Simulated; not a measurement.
## Run report: MnB23N24 (charge +1), geometry relaxation (part 3 of 3)

Continued. System: MnB23N24 (defect cell, 48 atoms in the cell, total charge +1). Method: DFT PBE, scalar-relativistic, plane waves, PAW, spin-polarised; cutoff 420 eV, 2×2×2 k-mesh, Gaussian smearing of 0.01 eV, collinear spins. The structure derives from a Materials Project entry. It belongs to a series of runs on one base structure; here: Mn on a B site (c), charge +1, atoms relaxed at the host's cell, started again with a moment of 1 μB.

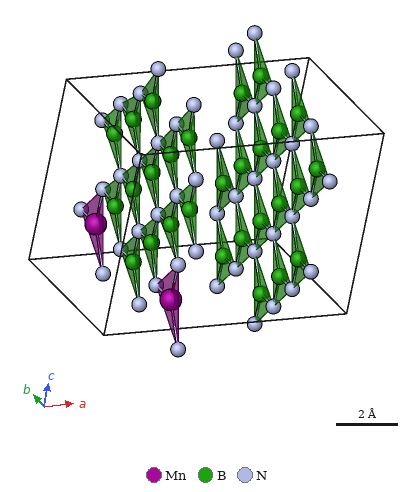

Figure 1. The geometry at step 2 of the log (polyhedral view of the cell of the calculation, seen slightly off an axis; polyhedra are completed across the faces of the cell).

**What the program printed, continued**
```
--- Relaxed structure (2 steps of the walk, 2 accepted, 0 SCFs on fresh bases) ---
  F+E_penalty+E_count = -16758.40888348 eV   max|allowed force component| = 1.807e-2 eV/Å
  atoms:
    - { symbol: Mn, position: [0.24999999999999997, 0.0, 0.16666666666666666] }
    - { symbol: B, position: [0.24999999999999997, 0.5018350215166667, 0.1666666666666667] }
    - { symbol: B, position: [0.24999999999999997, 0.3458148307, 0.34000835808333335] }
    - { symbol: B, position: [0.24999999999999997, 0.17334169141666664, 0.5124814973666668] }
    - { symbol: B, position: [0.24999999999999997, 4.0389678347315804e-28, 0.6685016881833333] }
    - { symbol: B, position: [0.24999999999999997, 0.8266583085833333, 0.33913980595000004] }
    - { symbol: B, position: [0.24999999999999997, 0.6666666666666666, 0.5000000000000001] }
    - { symbol: B, position: [0.24999999999999997, 0.49816497848333335, 0.66483164515] }
    - { symbol: B, position: [0.24999999999999997, 0.33333333333333337, 0.8333333333333334] }
    - { symbol: B, position: [0.24999999999999997, 0.1724731392833333, -0.006675024749999953] }
    - { symbol: B, position: [0.24999999999999997, 0.8275268607166666, 0.8208518359666667] }
    - { symbol: B, position: [0.24999999999999997, 0.6541851692999999, -0.005806472616666614] }
    - { symbol: B, position: [0.7499999999999999, 0.16695084276666666, 0.16666666666666669] }
    - { symbol: B, position: [0.7499999999999999, 0.6665864148166667, 0.16666666666666677] }
    - { symbol: B, position: [0.7499999999999999, 0.5001139201166667, 0.33334947845] }
    - { symbol: B, position: [0.7499999999999999, 0.33341358518333336, 0.50008025185] }
    - { symbol: B, position: [0.7499999999999999, 0.16668281178333336, 0.6667805867833333] }
    - { symbol: B, position: [0.7499999999999999, 2.0194839173657902e-28, 0.33361750943333335] }
    - { symbol: B, position: [0.7499999999999999, 0.8333171882166666, 0.500097775] }
    - { symbol: B, position: [0.7499999999999999, 0.6665688916666666, 0.66655274655] }
    - { symbol: B, position: [0.7499999999999999, 0.4998860798833333, 0.8332355583333333] }
    - { symbol: B, position: [0.7499999999999999, 0.33343110833333334, -1.6145116666616e-5] }
    - { symbol: B, position: [0.7499999999999999, 0.0, 0.8332530814833333] }
    - { symbol: B, position: [0.7499999999999999, 0.8330491572333334, 0.9997158239000001] }
    - { symbol: N, position: [0.7499999999999999, 0.0, 0.16666666666666666] }
    - { symbol: N, position: [0.7499999999999999, 0.5000057948166666, 0.16666666666666674] }
    - { symbol: N, position: [0.7499999999999999, 0.3333547966, 0.33334375075] }
    - { symbol: N, position: [0.7499999999999999, 0.16667708408333334, 0.5000214632666666] }
    - { symbol: N, position: [0.7499999999999999, 0.0, 0.6666724614833334] }
    - { symbol: N, position: [0.7499999999999999, 0.8333229159166664, 0.3333443791833334] }
    - { symbol: N, position: [0.7499999999999999, 0.6666666666666666, 0.5000000000000001] }
    - { symbol: N, position: [0.7499999999999999, 0.4999942051833333, 0.66666087185] }
    - { symbol: N, position: [0.7499999999999999, 0.33333333333333337, 0.8333333333333334] }
    - { symbol: N, position: [0.7499999999999999, 0.16667771251666663, -1.0417416666672064e-5] }
    - { symbol: N, position: [0.7499999999999999, 0.8333222874833333, 0.8333118700666668] }
    - { symbol: N, position: [0.7499999999999999, 0.6666452034, -1.1045849999946622e-5] }
    - { symbol: N, position: [0.24999999999999997, 0.19385469796666666, 0.16666666666666669] }
    - { symbol: N, position: [0.24999999999999997, 0.6670394952166667, 0.1666666666666667] }
    - { symbol: N, position: [0.24999999999999997, 0.5057571157666666, 0.33418668440000004] }
    - { symbol: N, position: [0.24999999999999997, 0.3329605047833333, 0.49962717145] }
    - { symbol: N, position: [0.24999999999999997, 0.1675200177333333, 0.6724237824333333] }
    - { symbol: N, position: [0.24999999999999997, 0.0, 0.36052136463333334] }
    - { symbol: N, position: [0.24999999999999997, 0.8324799822666665, 0.5049037647] }
    - { symbol: N, position: [0.24999999999999997, 0.6617629019666668, 0.6609095509000001] }
    - { symbol: N, position: [0.24999999999999997, 0.4942428842333333, 0.8284295686333334] }
    - { symbol: N, position: [0.24999999999999997, 0.3382370980333333, -0.0008533510666666466] }
    - { symbol: N, position: [0.24999999999999997, 4.0389678347315804e-28, 0.8337061618833334] }
    - { symbol: N, position: [0.24999999999999997, 0.8061453020333333, 0.9728119687000001] }
--- Löwdin populations: 48 sites ---
  site symbol       q [e]    m [muB]
     0     Mn     13.8718     2.6542
     1      B      2.5445     0.0076
     2      B      2.5957     0.0320
     3      B      2.5957     0.0320
     4      B      2.5445     0.0076
     5      B      2.5957     0.0320
     6      B      2.5545     0.0032
     7      B      2.5445     0.0076
     8      B      2.5545     0.0032
     9      B      2.5957     0.0320
    10      B      2.5957     0.0320
    11      B      2.5957     0.0320
    12      B      2.5990    -0.0006
    13      B      2.5902    -0.0001
    14      B      2.5879    -0.0000
    15      B      2.5902    -0.0001
    16      B      2.5879    -0.0000
    17      B      2.5990    -0.0006
    18      B      2.5879    -0.0000
    19      B      2.5879    -0.0000
    20      B      2.5879    -0.0000
    21      B      2.5879    -0.0000
    22      B      2.5902    -0.0001
    23      B      2.5990    -0.0006
    24      N      5.3465     0.0073
    25      N      5.3424     0.0002
    26      N      5.3435     0.0004
    27      N      5.3435     0.0004
    28      N      5.3424     0.0002
    29      N      5.3435     0.0004
    30      N      5.3423     0.0001
    31      N      5.3424     0.0002
    32      N      5.3423     0.0001
    33      N      5.3435     0.0004
    34      N      5.3435     0.0004
    35      N      5.3435     0.0004
    36      N      5.3387     0.0307
    37      N      5.3468    -0.0020
    38      N      5.3213     0.0036
    39      N      5.3468    -0.0020
    40      N      5.3213     0.0036
    41      N      5.3387     0.0307
    42      N      5.3213     0.0036
    43      N      5.3213     0.0036
    44      N      5.3213     0.0036
    45      N      5.3213     0.0036
    46      N      5.3468    -0.0020
    47      N      5.3387     0.0307
  spilling = 0.007946 (of n_electrons = 203.000000)
```

**File populations.tsv**
```
# site	symbol	l	j	q_up	q_dn
# orbitals = lowdin
# n_electrons = 203.000000
# spilling = 0.007946
0	Mn	0_3S	-	0.998099	0.998376
0	Mn	0_4S	-	0.260271	0.111662
0	Mn	1_3P	-	2.986278	2.987982
0	Mn	2_3D	-	4.018384	1.510781
1	B	0_2S	-	0.305890	0.305585
1	B	1_2P	-	0.970175	0.962887
2	B	0_2S	-	0.305556	0.303413
2	B	1_2P	-	1.008290	0.978456
3	B	0_2S	-	0.305556	0.303413
3	B	1_2P	-	1.008290	0.978456
4	B	0_2S	-	0.305890	0.305585
4	B	1_2P	-	0.970175	0.962887
5	B	0_2S	-	0.305556	0.303413
5	B	1_2P	-	1.008290	0.978456
6	B	0_2S	-	0.300440	0.300646
6	B	1_2P	-	0.978401	0.975001
7	B	0_2S	-	0.305890	0.305585
7	B	1_2P	-	0.970175	0.962887
8	B	0_2S	-	0.300440	0.300646
8	B	1_2P	-	0.978401	0.975001
9	B	0_2S	-	0.305556	0.303413
9	B	1_2P	-	1.008290	0.978456
10	B	0_2S	-	0.305556	0.303413
10	B	1_2P	-	1.008290	0.978456
11	B	0_2S	-	0.305556	0.303413
11	B	1_2P	-	1.008290	0.978456
12	B	0_2S	-	0.314243	0.314320
12	B	1_2P	-	0.984964	0.985472
13	B	0_2S	-	0.313652	0.313667
13	B	1_2P	-	0.981402	0.981445
14	B	0_2S	-	0.313470	0.313476
14	B	1_2P	-	0.980452	0.980462
15	B	0_2S	-	0.313652	0.313667
15	B	1_2P	-	0.981402	0.981445
16	B	0_2S	-	0.313470	0.313476
16	B	1_2P	-	0.980452	0.980462
17	B	0_2S	-	0.314243	0.314320
17	B	1_2P	-	0.984964	0.985472
18	B	0_2S	-	0.313470	0.313476
18	B	1_2P	-	0.980452	0.980462
19	B	0_2S	-	0.313470	0.313476
19	B	1_2P	-	0.980452	0.980462
20	B	0_2S	-	0.313470	0.313476
20	B	1_2P	-	0.980452	0.980462
21	B	0_2S	-	0.313470	0.313476
21	B	1_2P	-	0.980452	0.980462
22	B	0_2S	-	0.313652	0.313667
22	B	1_2P	-	0.981402	0.981445
23	B	0_2S	-	0.314243	0.314320
23	B	1_2P	-	0.984964	0.985472
24	N	0_2S	-	0.581027	0.580582
24	N	1_2P	-	2.095869	2.088996
25	N	0_2S	-	0.579082	0.579077
25	N	1_2P	-	2.092211	2.092043
26	N	0_2S	-	0.579362	0.579332
26	N	1_2P	-	2.092568	2.092238
27	N	0_2S	-	0.579362	0.579332
27	N	1_2P	-	2.092568	2.092238
28	N	0_2S	-	0.579082	0.579077
28	N	1_2P	-	2.092211	2.092043
29	N	0_2S	-	0.579362	0.579332
29	N	1_2P	-	2.092568	2.092238
30	N	0_2S	-	0.579028	0.579025
30	N	1_2P	-	2.092173	2.092080
31	N	0_2S	-	0.579082	0.579077
31	N	1_2P	-	2.092211	2.092043
32	N	0_2S	-	0.579028	0.579025
32	N	1_2P	-	2.092173	2.092080
33	N	0_2S	-	0.579362	0.579332
33	N	1_2P	-	2.092568	2.092238
34	N	0_2S	-	0.579362	0.579332
34	N	1_2P	-	2.092568	2.092238
35	N	0_2S	-	0.579362	0.579332
35	N	1_2P	-	2.092568	2.092238
36	N	0_2S	-	0.618848	0.621593
36	N	1_2P	-	2.065876	2.032402
37	N	0_2S	-	0.576606	0.576113
37	N	1_2P	-	2.095826	2.098277
38	N	0_2S	-	0.571757	0.572158
38	N	1_2P	-	2.090665	2.086681
39	N	0_2S	-	0.576606	0.576113
39	N	1_2P	-	2.095826	2.098277
40	N	0_2S	-	0.571757	0.572158
40	N	1_2P	-	2.090665	2.086681
41	N	0_2S	-	0.618848	0.621593
41	N	1_2P	-	2.065876	2.032402
42	N	0_2S	-	0.571757	0.572158
42	N	1_2P	-	2.090665	2.086681
43	N	0_2S	-	0.571757	0.572158
43	N	1_2P	-	2.090665	2.086681
44	N	0_2S	-	0.571757	0.572158
44	N	1_2P	-	2.090665	2.086681
45	N	0_2S	-	0.571757	0.572158
45	N	1_2P	-	2.090665	2.086681
46	N	0_2S	-	0.576606	0.576113
46	N	1_2P	-	2.095826	2.098277
47	N	0_2S	-	0.618848	0.621593
47	N	1_2P	-	2.065876	2.032402
```

**Trajectory as extended XYZ (Å, eV, eV/Å), 2 frames, from step=1 to step=2**
```
48
Lattice="0.0000 0.0000 8.3432 7.5365 -4.3512 0.0000 0.0000 8.7025 0.0000" Properties=species:S:1:pos:R:3:forces:R:3 step=1 energy=-16758.40888
Mn    0.0000    1.4504    2.0858    0.0000   0.0000   0.0000
B     3.7821   -0.7332    2.0858    0.0006  -0.0003   0.0000
B     2.6062    1.4542    2.0858    0.0039  -0.0085   0.0000
B     1.3064    3.7056    2.0858   -0.0054   0.0076   0.0000
B     0.0000    5.8176    2.0858    0.0000   0.0007   0.0000
B     6.2301   -0.6456    2.0858    0.0054   0.0076   0.0000
B     5.0244    1.4504    2.0858    0.0000   0.0000   0.0000
B     3.7544    3.6180    2.0858   -0.0006  -0.0003   0.0000
B     2.5122    5.8016    2.0858    0.0000   0.0000   0.0000
B     1.2999   -0.8086    2.0858    0.0093   0.0009   0.0000
B     6.2367    3.5427    2.0858   -0.0093   0.0009   0.0000
B     4.9303   -2.8970    2.0858   -0.0039  -0.0085   0.0000
B     1.2582    0.7240    6.2574   -0.0020   0.0011   0.0000
B     5.0238   -1.4501    6.2574    0.0005  -0.0003   0.0000
B     3.7691    0.7248    6.2574   -0.0008   0.0005   0.0000
B     2.5128    2.9012    6.2574   -0.0005  -0.0003   0.0000
B     1.2562    5.0774    6.2574    0.0001  -0.0010   0.0000
B     0.0000    2.9033    6.2574    0.0000  -0.0023   0.0000
B     6.2803    0.7261    6.2574   -0.0001  -0.0010   0.0000
B     5.0236    2.9003    6.2574    0.0009   0.0004   0.0000
B     3.7674    5.0761    6.2574    0.0008   0.0005   0.0000
B     2.5129   -1.4510    6.2574   -0.0009   0.0004   0.0000
B     0.0000    7.2513    6.2574    0.0000   0.0006   0.0000
B     6.2783    5.0752    6.2574    0.0020   0.0011   0.0000
N     0.0000    1.4504    6.2574    0.0000   0.0000   0.0000
N     3.7683   -0.7252    6.2574    0.0010  -0.0006   0.0000
N     2.5123    1.4504    6.2574    0.0008  -0.0008   0.0000
N     1.2562    3.6262    6.2574   -0.0002   0.0011   0.0000
N     0.0000    5.8017    6.2574    0.0000   0.0011   0.0000
N     6.2804   -0.7251    6.2574    0.0002   0.0011   0.0000
N     5.0244    1.4504    6.2574    0.0000   0.0000   0.0000
N     3.7682    3.6260    6.2574   -0.0010  -0.0006   0.0000
N     2.5122    5.8016    6.2574    0.0000   0.0000   0.0000
N     1.2562   -0.7253    6.2574    0.0011  -0.0003   0.0000
N     6.2804    3.6259    6.2574   -0.0011  -0.0003   0.0000
N     5.0242   -2.9008    6.2574   -0.0008  -0.0008   0.0000
N     1.4610    0.6069    2.0858   -0.0153   0.0088   0.0000
N     5.0272   -1.4520    2.0858    0.0022  -0.0013   0.0000
N     3.8117    0.7076    2.0858    0.0010   0.0015   0.0000
N     2.5094    2.8992    2.0858   -0.0022  -0.0013   0.0000
N     1.2625    5.1228    2.0858    0.0017   0.0001   0.0000
N     0.0000    3.1374    2.0858    0.0000  -0.0177   0.0000
N     6.2740    0.7716    2.0858   -0.0017   0.0001   0.0000
N     4.9874    2.8721    2.0858    0.0008  -0.0016   0.0000
N     3.7249    5.0588    2.0858   -0.0010   0.0015   0.0000
N     2.5491   -1.4792    2.0858   -0.0008  -0.0016   0.0000
N     0.0000    7.2553    2.0858    0.0000   0.0026   0.0000
N     6.0755    4.9581    2.0858    0.0153   0.0088   0.0000
48
Lattice="0.0000 0.0000 8.3432 7.5365 -4.3512 0.0000 0.0000 8.7025 0.0000" Properties=species:S:1:pos:R:3:forces:R:3 step=2 energy=-16758.40888
Mn    0.0000    1.4504    2.0858    0.0000   0.0000   0.0000
B     3.7821   -0.7332    2.0858    0.0009  -0.0005   0.0000
B     2.6062    1.4542    2.0858    0.0043  -0.0078   0.0000
B     1.3064    3.7056    2.0858   -0.0046   0.0076   0.0000
B     0.0000    5.8176    2.0858    0.0000   0.0010   0.0000
B     6.2301   -0.6456    2.0858    0.0046   0.0076   0.0000
B     5.0244    1.4504    2.0858    0.0000   0.0000   0.0000
B     3.7544    3.6180    2.0858   -0.0009  -0.0005   0.0000
B     2.5122    5.8016    2.0858    0.0000   0.0000   0.0000
B     1.2999   -0.8086    2.0858    0.0089   0.0002   0.0000
B     6.2367    3.5427    2.0858   -0.0089   0.0002   0.0000
B     4.9303   -2.8970    2.0858   -0.0043  -0.0078   0.0000
B     1.2582    0.7240    6.2574   -0.0019   0.0011   0.0000
B     5.0238   -1.4501    6.2574    0.0005  -0.0003   0.0000
B     3.7691    0.7248    6.2574   -0.0007   0.0005   0.0000
B     2.5128    2.9012    6.2574   -0.0005  -0.0003   0.0000
B     1.2562    5.0774    6.2574    0.0001  -0.0009   0.0000
B     0.0000    2.9033    6.2574    0.0000  -0.0022   0.0000
B     6.2803    0.7261    6.2574   -0.0001  -0.0009   0.0000
B     5.0236    2.9003    6.2574    0.0008   0.0003   0.0000
B     3.7674    5.0761    6.2574    0.0007   0.0005   0.0000
B     2.5129   -1.4510    6.2574   -0.0008   0.0003   0.0000
B     0.0000    7.2513    6.2574    0.0000   0.0005   0.0000
B     6.2783    5.0752    6.2574    0.0019   0.0011   0.0000
N     0.0000    1.4504    6.2574    0.0000   0.0000   0.0000
N     3.7683   -0.7252    6.2574    0.0010  -0.0006   0.0000
N     2.5123    1.4504    6.2574    0.0009  -0.0007   0.0000
N     1.2562    3.6262    6.2574   -0.0002   0.0011   0.0000
N     0.0000    5.8017    6.2574    0.0000   0.0011   0.0000
N     6.2804   -0.7251    6.2574    0.0002   0.0011   0.0000
N     5.0244    1.4504    6.2574    0.0000   0.0000   0.0000
N     3.7682    3.6260    6.2574   -0.0010  -0.0006   0.0000
N     2.5122    5.8016    6.2574    0.0000   0.0000   0.0000
N     1.2562   -0.7253    6.2574    0.0011  -0.0004   0.0000
N     6.2804    3.6259    6.2574   -0.0011  -0.0004   0.0000
N     5.0242   -2.9008    6.2574   -0.0009  -0.0007   0.0000
N     1.4610    0.6069    2.0858   -0.0156   0.0090   0.0000
N     5.0272   -1.4520    2.0858    0.0021  -0.0012   0.0000
N     3.8117    0.7076    2.0858    0.0010   0.0015   0.0000
N     2.5094    2.8992    2.0858   -0.0021  -0.0012   0.0000
N     1.2625    5.1228    2.0858    0.0017   0.0001   0.0000
N     0.0000    3.1374    2.0858    0.0000  -0.0181   0.0000
N     6.2740    0.7716    2.0858   -0.0017   0.0001   0.0000
N     4.9874    2.8721    2.0858    0.0008  -0.0016   0.0000
N     3.7249    5.0588    2.0858   -0.0010   0.0015   0.0000
N     2.5491   -1.4792    2.0858   -0.0008  -0.0016   0.0000
N     0.0000    7.2553    2.0858    0.0000   0.0025   0.0000
N     6.0755    4.9581    2.0858    0.0156   0.0090   0.0000
```

**Summary**

| quantity | value |
| --- | --- |
| outcome | converged |
| electrons treated | 203 |
| free energy | −16758.4089 eV |
| Fermi energy | 3.716 eV |
| gap on the k-point mesh | 0.54 eV |
| net moment of the cell | 3.00 μB |
| integrated absolute moment | 3.36 μB |
| final volume | 547.20 Å³ |
| largest force (length of the vector) at the end | 0.018 eV/Å |
| hardware | 4 threads of Intel Xeon (Granite Rapids), 64 GiB of memory available, shared host |
| wall time | 19 s (CPU time 72 s) |
| peak memory | 2.1 GiB |

The cell is charged and computed with a neutralising background, so its energy and pressure depend on the cell and aren't those of a real crystal. Semilocal DFT without U tends to delocalise the d electrons of such compounds and to underestimate the gap.
